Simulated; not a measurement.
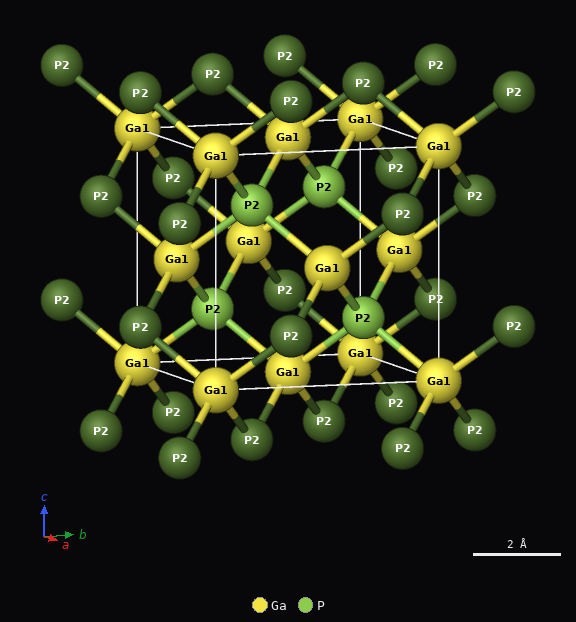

Fig. 1: The structure as given in the input (ball-and-stick view of the cell 4 times as large as that of the calculation, set on its symmetry axes, seen slightly off an axis; neighbours outside the cell are drawn fainter; atoms are numbered from 1 in the order of the input). Near neighbours in the crystal (not all of them lie inside the picture): Ga has 4 P at 2.36 Å; P has 4 Ga at 2.36 Å.

## Geometry relaxation, with input and output: GaP

- system: GaP (2 atoms in the cell)
- method: DFT PBE, scalar-relativistic, plane waves, PAW, no spin polarisation

The structure derives from a Materials Project entry. Figures and captions count atoms from 1; the log counts them from 0 in places.

### Input
```yaml
crystal:
  lattice:
    - [0.0, 2.72581249, 2.72581249]
    - [2.72581249, 0.0, 2.72581249]
    - [2.72581249, 2.72581249, 0.0]
  atoms:
    - { symbol: Ga, position: [0.0, 0.0, 0.0] }
    - { symbol: P, position: [0.75, 0.75, 0.75] }
basis:
  ecutwfc: 420
kpoints:
  mp_grid: { grid: [8, 8, 8] }
hamiltonian:
  xc: pbe
scf:
  occupations: { method: gaussian, width: 0.02 }
output:
  forces: true
  stress: true
  eigenvalues: true
  write_density: true
  write_potential: true
  elf: true
  volumetric_format: npy
relax:
  adjacent_minimum: "off"
  f_tol: 0.005
  max_steps: 80
  cell: { stress_tol: 0.05 }
```

Hardware: 4 threads of Intel Xeon @ 2.50GHz (Skylake/Cascade Lake), 192 GiB of memory available, shared host.

Launch command:
```bash
dft run input.yaml --threads 4 --pin off --max-ram 8192MiB --backend cpu --events-out ev --progress --plain --runs-dir out
```

### What the program printed
```
Engine: dft, x86_64-unknown-linux-gnu
Pseudopotentials: kind: paw
Pseudopotential: Ga, paw, valence charge 13, recommended cutoff 420 eV (normal), Ga.paw
Pseudopotential: P, paw, valence charge 5, recommended cutoff 420 eV (normal), P.paw
Functional definition: PBE
  parameter kappa = 0.804
  parameter beta = 0.06672455060314922
  exchange = pbe_x(kappa = kappa, mu = beta*pi^2/3)
  correlation = pbe_c(beta = beta)
Crystal: 2 atoms, lattice volume = 40.506 Å³
Basis set: ecut = 420 eV, 749 PW (Γ), exchange–correlation on 54×54×54 points (8 copies of the dense FFT grid, shifted against one another)
Bands: 13, of which v1, the nominal top of the filled ones, is band 9 counted from 1 (8 counted from 0)
Symmetry: 24 space group operations
Space group: F-43m (ITA 216), of the structure as read, at distance tolerance 3.4e-5 Å
k-points: 29 of 512 (time reversal used)
Non-local potential: Ga, projectors of the file, l = 0: 2, l = 1: 2, l = 2: 3, l = 3: 1
Non-local potential: P, projectors of the file, l = 0: 2, l = 1: 2, l = 2: 2
PAW form: soft (Blöchl's): semilocal exchange-correlation on the pseudo side does not see the compensation charge
PAW one-centre angular grid: Ga, 590 points (default); XC on 64 Gauss nodes
PAW one-centre angular grid: P, 110 points (default); XC on 64 Gauss nodes
Initial density: superposition of atomic densities (neutral atoms: chi_scale 0, normalization atom), corrected by the library's trained network
Initial wavefunctions: pseudopotential atomic-orbital guess
Functional: x = pbe(κ = 0.804, μ = 0.2195149727645171), c = pbe(β = 0.06672455060314922)
SCF iter   1: F=—  HF=-4539.549304 eV  |F-HF|=—  |Δ(HF+E_count)|=         —  Δρ=1.57e-3  dr2=1.34e-3  ethr=1.77e-3  ⟨swp⟩=6.6  Hψ=2582  notcnv=0
preconditioner: auto → none  [insulator: Δε(μ)=1.631 eV  Ē_g=15.510 eV  σ=0.020 eV  W_gap=1.00  n_scr=14 (ndim 8)  ℏωp=24.8 eV  f_vac=0.013  D(μ)=0.00/eV (n_scr^D=0)  ε∞_Penn≈3.5]
SCF iter   2: F=—  HF=-4539.548430 eV  |F-HF|=—  |Δ(HF+E_count)|=   8.73e-4  Δρ=1.30e-3  dr2=4.63e-4  ethr=7.43e-6  ⟨swp⟩=2.5  Hψ=1006  notcnv=0
SCF iter   3: F=—  HF=-4539.548228 eV  |F-HF|=—  |Δ(HF+E_count)|=   2.02e-4  Δρ=4.32e-4  dr2=5.75e-5  ethr=2.57e-6  ⟨swp⟩=2.1  Hψ=737  notcnv=0
SCF iter   4: F=—  HF=-4539.548272 eV  |F-HF|=—  |Δ(HF+E_count)|=   4.40e-5  Δρ=1.27e-4  dr2=4.26e-6  ethr=3.20e-7  ⟨swp⟩=2.0  Hψ=642  notcnv=0
SCF iter   5: F=—  HF=-4539.548272 eV  |F-HF|=—  |Δ(HF+E_count)|=   2.20e-7  Δρ=3.18e-5  dr2=4.36e-7  ethr=2.37e-8  ⟨swp⟩=2.0  Hψ=638  notcnv=0
SCF iter   6: F=-4539.548273 eV  HF=-4539.548273 eV  |F-HF|=2.44e-8  |Δ(HF+E_count)|=   4.52e-7  Δρ=1.07e-5  dr2=2.87e-8  ethr=5.56e-10  ⟨swp⟩=11.0  Hψ=2903  notcnv=0
SCF 1 converged in 6 iterations: F = -4539.548273 eV  dr2 = 2.87e-8
  greatest PAW one-centre occupation: 0.994 electrons in one spin orbital (limit 2), on the Ga atom at site 0 (counted from 0), in its partial waves of l = 2
relax step   1: F+E_penalty+E_count = -4539.54827257 eV  Δ(F+E_penalty+E_count) = +0.000e0 eV  max|allowed force component| = 2.405e-16 eV/Å  Δτ_max = 0.0000 Å  P = +2.451 GPa  Ω = 40.506 Å³  (6 SCF iters, dr2 threshold 1.00e-7 eV, accepted)
Crystal: 2 atoms, lattice volume = 41.341 Å³
Basis set: ecut = 420 eV, 869 PW (Γ), exchange–correlation on 54×54×54 points (8 copies of the dense FFT grid, shifted against one another)
Initial density: handed on by an earlier stage of this run
Initial wavefunctions: those handed on with the density
iter 1 solved again at ethr=3.22e-6 eV; its pass at ethr=3.10e-3 eV (dr2=5.79e-4 eV) is discarded
SCF iter   1: F=—  HF=-4539.556388 eV  |F-HF|=—  |Δ(HF+E_count)|=         —  Δρ=1.02e-3  dr2=6.21e-4  ethr=3.22e-6  ⟨swp⟩=2.0  Hψ=2773  notcnv=0
preconditioner: auto → none  [insulator: Δε(μ)=1.603 eV  Ē_g=15.420 eV  σ=0.020 eV  W_gap=1.00  n_scr=14 (ndim 8)  ℏωp=24.5 eV  f_vac=0.013  D(μ)=0.00/eV (n_scr^D=0)  ε∞_Penn≈3.5]
SCF iter   2: F=—  HF=-4539.556279 eV  |F-HF|=—  |Δ(HF+E_count)|=   1.09e-4  Δρ=4.09e-4  dr2=7.20e-5  ethr=3.22e-6  ⟨swp⟩=2.0  Hψ=486  notcnv=0
SCF iter   3: F=—  HF=-4539.556284 eV  |F-HF|=—  |Δ(HF+E_count)|=   5.31e-6  Δρ=1.68e-4  dr2=1.09e-5  ethr=4.00e-7  ⟨swp⟩=3.0  Hψ=664  notcnv=0
SCF iter   4: F=—  HF=-4539.556285 eV  |F-HF|=—  |Δ(HF+E_count)|=   1.26e-6  Δρ=4.32e-5  dr2=5.13e-7  ethr=6.07e-8  ⟨swp⟩=2.0  Hψ=638  notcnv=0
SCF iter   5: F=-4539.556285 eV  HF=-4539.556285 eV  |F-HF|=7.73e-8  |Δ(HF+E_count)|=   6.57e-9  Δρ=1.39e-5  dr2=5.29e-8  ethr=1.11e-9  ⟨swp⟩=11.1  Hψ=3325  notcnv=0
SCF 2 converged in 5 iterations: F = -4539.556285 eV  dr2 = 5.29e-8
  Residual-converged pass: ⟨swp⟩=1.1  Hψ=495  notcnv=0  max |occ|·‖R‖ = 7.0e-9 eV (tolerance 1.0e-8 eV)  dr2=5.29e-8  dr2_onsite=1.67e-9  max |Δocc| = 0.0e0
relax step   2: F+E_penalty+E_count = -4539.55628539 eV  Δ(F+E_penalty+E_count) = -8.013e-3 eV  max|allowed force component| = 6.014e-17 eV/Å  Δτ_max = 0.0000 Å  P = +0.736 GPa  Ω = 41.341 Å³  energy of the carried Pulay correction = -2.136e-4 eV  (5 SCF iters, dr2 threshold 2.00e-7 eV, accepted)
Crystal: 2 atoms, lattice volume = 41.710 Å³
iter 1 solved again at ethr=6.25e-7 eV; its pass at ethr=3.10e-3 eV (dr2=1.12e-4 eV) is discarded
SCF iter   1: F=—  HF=-4539.557093 eV  |F-HF|=—  |Δ(HF+E_count)|=         —  Δρ=4.32e-4  dr2=1.14e-4  ethr=6.25e-7  ⟨swp⟩=2.3  Hψ=2696  notcnv=0
preconditioner: auto → none  [insulator: Δε(μ)=1.580 eV  Ē_g=15.380 eV  σ=0.020 eV  W_gap=1.00  n_scr=14 (ndim 8)  ℏωp=24.4 eV  f_vac=0.013  D(μ)=0.00/eV (n_scr^D=0)  ε∞_Penn≈3.5]
SCF iter   2: F=—  HF=-4539.557074 eV  |F-HF|=—  |Δ(HF+E_count)|=   1.88e-5  Δρ=1.77e-4  dr2=1.35e-5  ethr=6.25e-7  ⟨swp⟩=2.0  Hψ=480  notcnv=0
SCF iter   3: F=—  HF=-4539.557076 eV  |F-HF|=—  |Δ(HF+E_count)|=   2.18e-6  Δρ=6.83e-5  dr2=1.90e-6  ethr=7.49e-8  ⟨swp⟩=2.9  Hψ=664  notcnv=0
SCF iter   4: F=-4539.557077 eV  HF=-4539.557077 eV  |F-HF|=1.19e-7  |Δ(HF+E_count)|=   4.14e-7  Δρ=1.88e-5  dr2=9.45e-8  ethr=1.11e-9  ⟨swp⟩=9.3  Hψ=3240  notcnv=0
SCF 3 converged in 4 iterations: F = -4539.557077 eV  dr2 = 9.45e-8
relax step   3: F+E_penalty+E_count = -4539.55707667 eV  Δ(F+E_penalty+E_count) = -7.913e-4 eV  max|allowed force component| = 8.674e-17 eV/Å  Δτ_max = 0.0000 Å  P = +0.036 GPa  Ω = 41.710 Å³  energy of the carried Pulay correction = -3.066e-4 eV  (4 SCF iters, dr2 threshold 2.00e-7 eV, accepted)
Initial wavefunctions: pseudopotential atomic-orbital guess (no wavefunctions were taken with the density)
iter 1 solved again at ethr=1.15e-6 eV; its pass at ethr=3.10e-3 eV (dr2=2.06e-4 eV) is discarded
SCF iter   1: F=—  HF=-4539.556296 eV  |F-HF|=—  |Δ(HF+E_count)|=         —  Δρ=3.42e-4  dr2=1.13e-6  ethr=1.15e-6  ⟨swp⟩=3.1  Hψ=3446  notcnv=0
preconditioner: auto → none  [insulator: Δε(μ)=1.583 eV  Ē_g=15.379 eV  σ=0.020 eV  W_gap=1.00  n_scr=14 (ndim 8)  ℏωp=24.4 eV  f_vac=0.011  D(μ)=0.00/eV (n_scr^D=0)  ε∞_Penn≈3.5]
SCF iter   2: F=—  HF=-4539.557127 eV  |F-HF|=—  |Δ(HF+E_count)|=   8.31e-4  Δρ=1.73e-4  dr2=4.87e-7  ethr=6.27e-9  ⟨swp⟩=2.2  Hψ=655  notcnv=0
SCF iter   3: F=—  HF=-4539.557352 eV  |F-HF|=—  |Δ(HF+E_count)|=   2.25e-4  Δρ=7.01e-5  dr2=7.66e-8  ethr=2.70e-9  ⟨swp⟩=2.0  Hψ=653  notcnv=0
SCF iter   4: F=—  HF=-4539.557395 eV  |F-HF|=—  |Δ(HF+E_count)|=   4.33e-5  Δρ=3.82e-6  dr2=1.31e-9  ethr=4.25e-10  ⟨swp⟩=2.0  Hψ=644  notcnv=0
SCF iter   5: F=—  HF=-4539.557395 eV  |F-HF|=—  |Δ(HF+E_count)|=   9.20e-8  Δρ=4.45e-7  dr2=6.92e-11  ethr=7.26e-12  ⟨swp⟩=2.1  Hψ=642  notcnv=0
SCF iter   6: F=-4539.557395 eV  HF=-4539.557395 eV  |F-HF|=1.09e-10  |Δ(HF+E_count)|=  2.15e-10  Δρ=1.89e-7  dr2=9.08e-12  ethr=1.00e-12  ⟨swp⟩=6.9  Hψ=2008  notcnv=0
SCF 4 converged in 6 iterations: F = -4539.557395 eV  dr2 = 9.08e-12
relax step   4: F+E_penalty+E_count = -4539.55739522 eV  Δ(F+E_penalty+E_count) = -3.185e-4 eV  max|allowed force component| = 5.667e-17 eV/Å  Δτ_max = 0.0000 Å  P = +0.040 GPa  Ω = 41.710 Å³  stress off target by 3.98e-2 GPa  SCF on the basis re-selected at this cell (its energy is not comparable with the rows above)  (6 SCF iters)
```

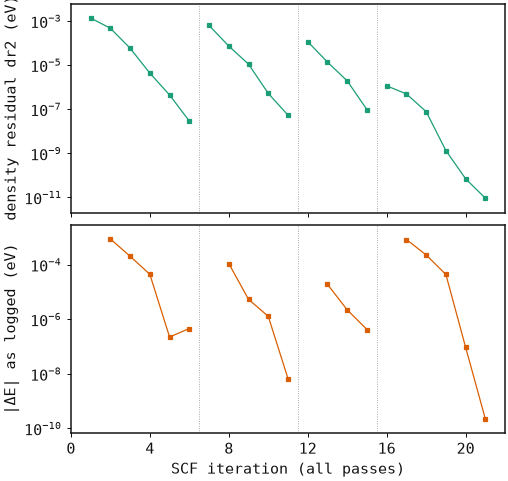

Fig. 2: Convergence of the self-consistent field: density residual dr2 and size of the energy change against the SCF iteration. The dotted lines part the SCF passes of the relaxation: geometry steps, rejected trials and re-solves on a re-selected basis. The passes take 6, 5, 4 and 6 iterations.

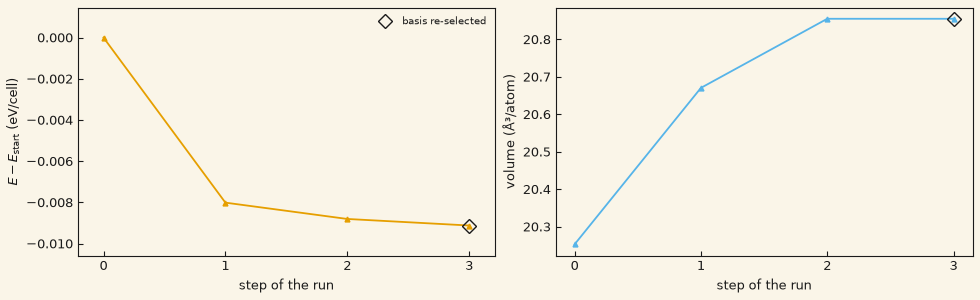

Fig. 3: Progress of the relaxation, step by step (the first geometry is step 0 here and step 1 in the log).

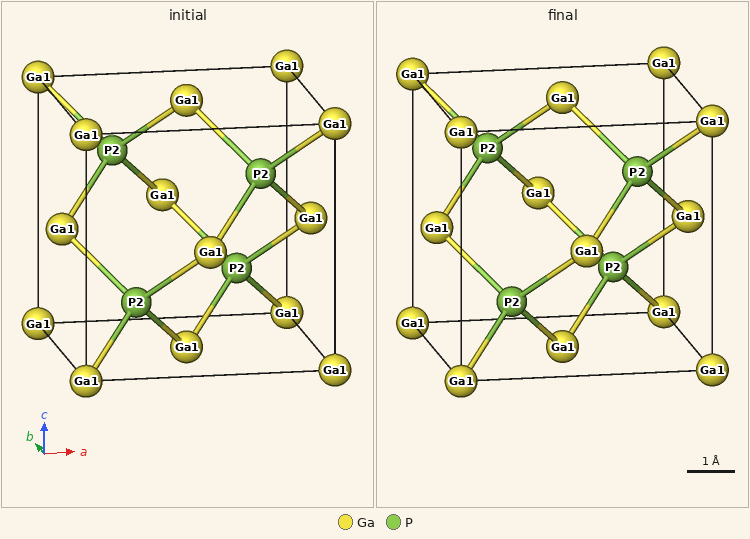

Fig. 4: Before (left) and after (right) the relaxation, at one scale (ball-and-stick view of the cell 4 times as large as that of the calculation, set on its symmetry axes, seen slightly off an axis). The energy falls by 8.8 meV per cell of the calculation in 2 geometry steps. All forces vanish by symmetry, so only the cell relaxes. The pressure goes from 2.45 to 0.04 GPa. No atom moves by more than 0.005 Å relative to the cell. Cell: a = b = c 5.452 → 5.505 Å (+1.0 %). Volume +3.0 %. Distances before and after: Ga1–P2 2.361 → 2.384 Å. The space group stays F-43m (No. 216). A last SCF at the same geometry on a re-selected plane-wave basis shifts the energy by −0.3 meV per cell of the calculation. (Atoms are counted from 1 in the order of the input.)

```
basis re-selected at this cell: Δ(F+E_penalty+E_count) = -3.185e-4 eV, ΔP = +0.003 GPa vs the last step (what re-selecting the basis moved, of the pressure what is left beyond the Pulay correction that the steps carried, after the strain that the cell walked since its last selection, with what the two solves' SCF thresholds leave and, on support functions, any second-order correction that the steps lacked; it is no measure of the basis error at this ecutwfc). This SCF's stress stands 3.98e-2 GPa from its target on what of the cell is left free (relax.cell.stress_tol is 5.00e-2 GPa) and its largest allowed force component is 5.67e-17 eV/Å (relax.f_tol is 5.00e-3 eV/Å): within both
SCF converged after 6 iterations
Free energy (F): -4539.557395 eV
Harris-Foulkes:  -4539.557395 eV  (|F-HF|=1.09e-10)
Internal energy: -4539.557395 eV  (E = F + TS)
E sigma→0 (E₀):  -4539.557395 eV
Fermi energy:    7.504863 eV
--- Per-component energies (eV) ---
  E_band       = -63.679824
  E_kinetic    = 185.390559
  E_local      = -2220.447411  (includes V_loc(G=0)·N_el)
  E_nonlocal   = 458.829239
  E_hartree    = 1025.160461
  E_xc         = -130.312300
  E_vxc        = -118.411546  (∫ρ·V_xc dr)
  E_paw        = -2558.555828  (= ΣΔE_a)
  E_vpaw       = -419.361489  (= ΣTr[D̂ρ^β])
  E_aug_tail   = -0.000086  (compensation charges beyond the density's cutoff)
  E_ewald      = -1299.622029
  E_smearing   = -0.000000  (= −TS)
  E_closure    = 0.000000  (closes the sum)
  Σ components = -4539.557395   (vs F -4539.557395, Δ=0.00e0)
--- Forces (eV/Å), atoms counted from 1 ---
  atom   1  Ga    -0.00000000     0.00000000     0.00000000
  atom   2  P      0.00000000    -0.00000000    -0.00000000
  max |Σ_I F_I| component: 5.32e-17 eV/Å
--- Stress (GPa, compression-positive) ---
        0.039849       0.000000       0.000000
        0.000000       0.039849       0.000000
        0.000000       0.000000       0.039849
  P = ⅓ Tr σ = 0.0398 GPa (0.398 kbar)
--- Band table (eV; the first three rows and the last of 29) ---
  k-point 0: bands = ["-7.7711", "-7.7711", "-7.7711", "-7.6804", "-7.6804", "-5.5576", "6.7134", "6.7134", "6.7134", "8.2960", "10.6054", "10.6054", "10.6054"]
  k-point 1: bands = ["-7.7830", "-7.7668", "-7.7668", "-7.6803", "-7.6803", "-5.3631", "5.0887", "6.4947", "6.4947", "8.9990", "10.9414", "10.9414", "11.1171"]
  k-point 2: bands = ["-7.8098", "-7.7577", "-7.7577", "-7.6791", "-7.6791", "-4.8124", "2.9029", "6.0790", "6.0790", "8.7664", "11.4374", "11.4374", "12.9087"]
  k-point 28: bands = ["-7.8603", "-7.7361", "-7.7165", "-7.6938", "-7.6723", "-2.6468", "0.2926", "3.2782", "3.4357", "11.4079", "11.4452", "12.7273", "12.8635"]
--- Relaxed structure (3 steps of the walk, 3 accepted, 1 SCFs on fresh bases) ---
  F+E_penalty+E_count = -4539.55739522 eV   max|allowed force component| = 5.667e-17 eV/Å   (the final SCF, on the basis selected at the relaxed cell)
  cell:  # Å, volume = 41.7099 Å³
    - [3.0317463595728766e-33, 2.7525584772032454, 2.7525584772032454]
    - [2.7525584772032454, 4.7386959905928984e-33, 2.7525584772032454]
    - [2.7525584772032454, 2.7525584772032454, 3.362945541711089e-33]
  atoms:
    - { symbol: Ga, position: [9.819977368085384e-34, -9.727978329598545e-34, -8.877907213980134e-34] }
    - { symbol: P, position: [0.75, 0.75, 0.75] }
```

### Trajectory as extended XYZ (Å, eV, eV/Å), 4 frames, from step=1 to step=4
```
2
Lattice="0.0000 2.7258 2.7258 2.7258 0.0000 2.7258 2.7258 2.7258 0.0000" Properties=species:S:1:pos:R:3:forces:R:3 step=1 energy=-4539.54827 pressure_GPa=2.45
Ga    0.0000    0.0000    0.0000    0.0000   0.0000   0.0000
P     4.0887    4.0887    4.0887    0.0000   0.0000   0.0000
2
Lattice="0.0000 2.7444 2.7444 2.7444 0.0000 2.7444 2.7444 2.7444 0.0000" Properties=species:S:1:pos:R:3:forces:R:3 step=2 energy=-4539.55628 pressure_GPa=0.74
Ga    0.0000    0.0000    0.0000    0.0000   0.0000   0.0000
P     4.1166    4.1166    4.1166    0.0000   0.0000   0.0000
2
Lattice="0.0000 2.7526 2.7526 2.7526 0.0000 2.7526 2.7526 2.7526 0.0000" Properties=species:S:1:pos:R:3:forces:R:3 step=3 energy=-4539.55708 pressure_GPa=0.04
Ga    0.0000    0.0000    0.0000    0.0000   0.0000   0.0000
P     4.1288    4.1288    4.1288    0.0000   0.0000   0.0000
2
Lattice="0.0000 2.7526 2.7526 2.7526 0.0000 2.7526 2.7526 2.7526 0.0000" Properties=species:S:1:pos:R:3:forces:R:3 step=4 energy=-4539.55739 pressure_GPa=0.04
Ga    0.0000    0.0000    0.0000    0.0000   0.0000   0.0000
P     4.1288    4.1288    4.1288    0.0000   0.0000   0.0000
```

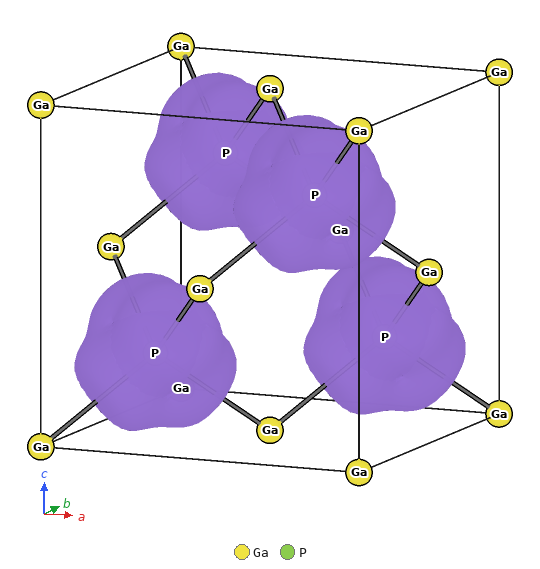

Fig. 5: Isosurface of the electron localisation function at 0.7 (purple), seen slightly off an axis. Core shells and regions of very low density are left out. Sticks mark near contacts. The outline is the cell set on symmetry axes. Values along some short contacts: Ga–P (2.38 Å): the ELF is about 0.75 at the midpoint. In a PAW calculation such maps are meaningful between the atoms, not at the nuclei.

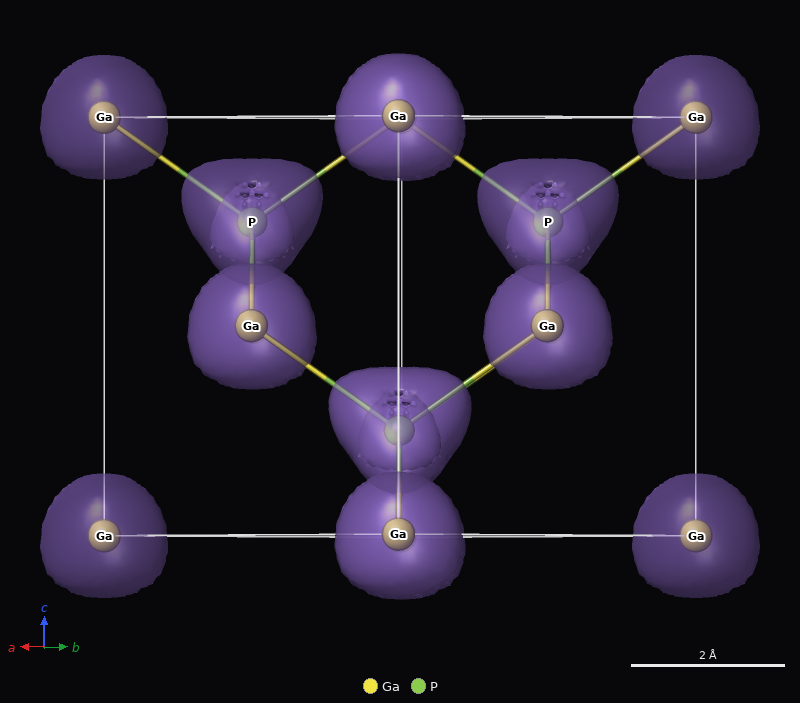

Fig. 6: Isosurface of the valence charge density (pseudo) at 0.6 e/Å³ (purple), seen at an oblique angle. Sticks mark near contacts. The outline is the cell set on symmetry axes. At this value the density breaks into separate islands; it holds about 65 % of the electrons treated as valence (semicore included). It is pinched off along the Ga–P (2.38 Å) contacts. On the grid the lowest density along these lines, outside the cores, is 0.51 e/Å³ (Ga–P, 2.38 Å).

### Key numbers

| quantity | value |
| --- | --- |
| outcome | converged |
| space group (tolerance 0.01 Å) | F-43m (216) |
| electrons treated | 18 |
| free energy | −4539.5574 eV |
| Fermi energy | 7.505 eV |
| gap on the k-point mesh | 1.58 eV |
| pressure | 0.04 GPa |
| final volume | 41.71 Å³ |
| largest force (length of the vector) at the end | under 0.001 eV/Å |
| final cell | a = 3.893 Å, b = 3.893 Å, c = 3.893 Å, α = 60.00°, β = 60.00°, γ = 60.00° |
| wall time | 4.8 s (CPU time 16 s) |
| peak memory | 0.42 GiB |
